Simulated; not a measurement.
PtSe2 (space group P-3m1, No. 164). Coordinates: the input geometry of an electronic-structure calculation (not necessarily at equilibrium).

```
Pt Se
1.0
     3.71731    0.00000    0.00000
    -1.85865    3.21928    0.00000
     0.00000    0.00000    5.82007
Pt Se
1 2
Direct
  0.00000 0.00000 0.00000
  0.66667 0.33333 0.77461
  0.33333 0.66667 0.22539
```

Bonds are taken as Pt–Se below 2.8 Å; no other contact counts. Atoms with one bond or none are removed and atoms with two bonds are replaced by edges, until no such atom is left.

What net does this leave?

The result is a binodal (3,6)-connected, two-periodic (layers) net: Se is a 3-connected node; Pt is a 6-connected node, in the ratio 2:1. It is the kgd net, known from the layers of CdI2 (1T type). The layers lie parallel to (001).

```tsv
node	links	point symbol	coordination sequence
Se	3	4³	3 12 9 24 15
Pt	6	4⁶·6⁶·8³	6 6 18 12 30
```

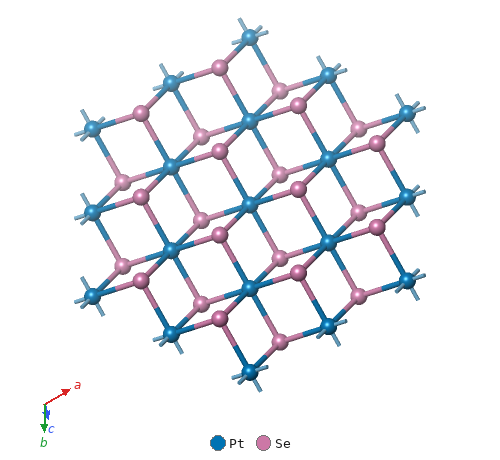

Nodes are coloured by topological kind. One layer is drawn. Edges to nodes outside the piece are drawn as stubs.

Run time: the run behind this (3 atoms in its input) took 97 s of wall time on one thread (processor not recorded). The program was a development build.
